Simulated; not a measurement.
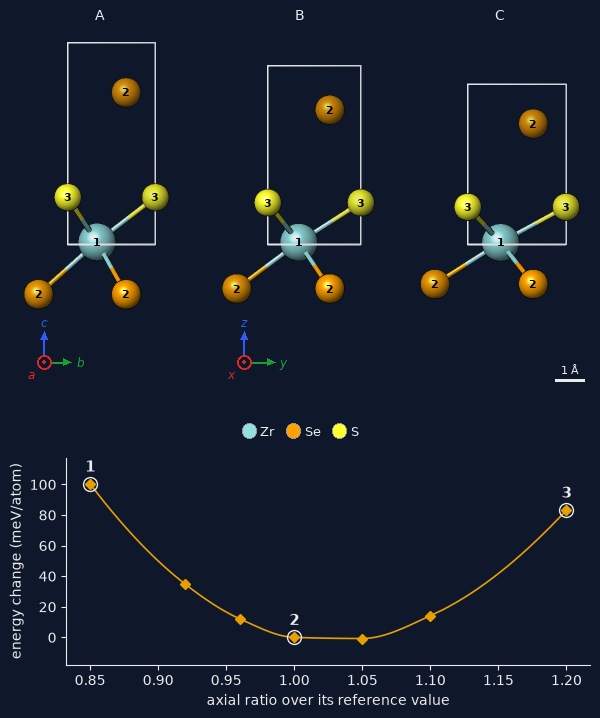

Energy scan for solid ZrSeS (P3m1), in which the ratio of the cell's length along z to its lengths across, counted as 1 for the reference, is changed at fixed volume (a c/a path), with the atoms kept at their fractional coordinates. x, y and z are the Cartesian axes of the input. The frames are shuffled; the numbered points of the plot belong to them. Style: ball-and-stick. Shown: the cell of the calculation, along the a axis.

Theory: DFT LDA, scalar-relativistic, plane waves, PAW. Set-up: plane-wave cutoff 420 eV; k-point mesh 12 × 12 × 6; occupations gaussian; smearing width 0.05 eV; no spin polarisation. Energies (free energies at the smearing named) are counted from the cell as listed in its source, which wasn't relaxed.

Which frame belongs to which numbered point?

Answer. Point 1 is frame C (the relative ratio 0.85, 100.3 meV/atom); 2 is frame B (the relative ratio 1.00, 0.0 meV/atom); 3 is frame A (the relative ratio 1.20, 83.2 meV/atom). The lowest computed point lies at the relative ratio 1.05 (−0.7 meV/atom). At the ends of the scan the energy is 100.3 meV/atom (0.85) and 83.2 meV/atom (1.20). The unrelaxed reference is under a pressure of −4.4 GPa. The distortion keeps the space group P3m1. At the relative ratio 1.20 the cell of the drawing goes a 3.750 → 3.529 Å, b 3.750 → 3.529 Å, c 6.235 → 7.041 Å. The band gap on the mesh, 0.59 eV in the reference, closes at 1.20.

Time and hardware: 7 of the runs behind this (LDA single point; inputs of 3 atoms) needed 15 to 17 s of wall time each (median 16 s), on one thread (processor not recorded). The program was a development build.
